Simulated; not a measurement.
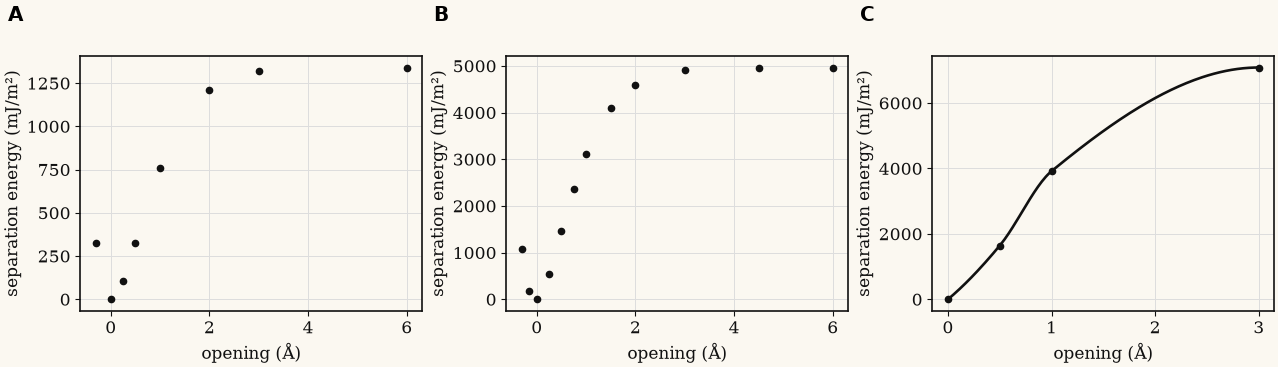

Each panel shows the separation energy against opening for one of these solids: Ge, Fmmm (No. 69), 18.4 Å³/atom; Rh, Fm-3m (No. 225), 13.8 Å³/atom; W₂N₃, Cm (No. 8), 10.8 Å³/atom.

Calculation: rigid opening of a crystal across a plane by lengthening cell vector c along the normal, one cut a cell, unrelaxed, by plane-wave density functional theory with PAW datasets, free energies less that of the undisturbed cell, pressure positive in compression; scalar-relativistic. Level: PBEsol, no spin polarisation.

Q: Match the panels to the solids.

A: A is Ge (separation energy from 0.0 mJ/m² to 1340.6 mJ/m²); B is Rh (separation energy from 0.0 mJ/m² to 4966.1 mJ/m²); C is W₂N₃ (separation energy from 0.0 mJ/m² to 7086.1 mJ/m²).

For Rh, limits of the calculation: reference crystal is not relaxed.

Run times: 24 of the runs behind this (PBEsol single point; inputs of 6 to 20 atoms) needed 17 s to 5 min of wall time each (median 39 s), on 2 threads of Arm Neoverse V1 or Arm Neoverse V2. The hosts were shared, so the times are rough. The program was a development build.
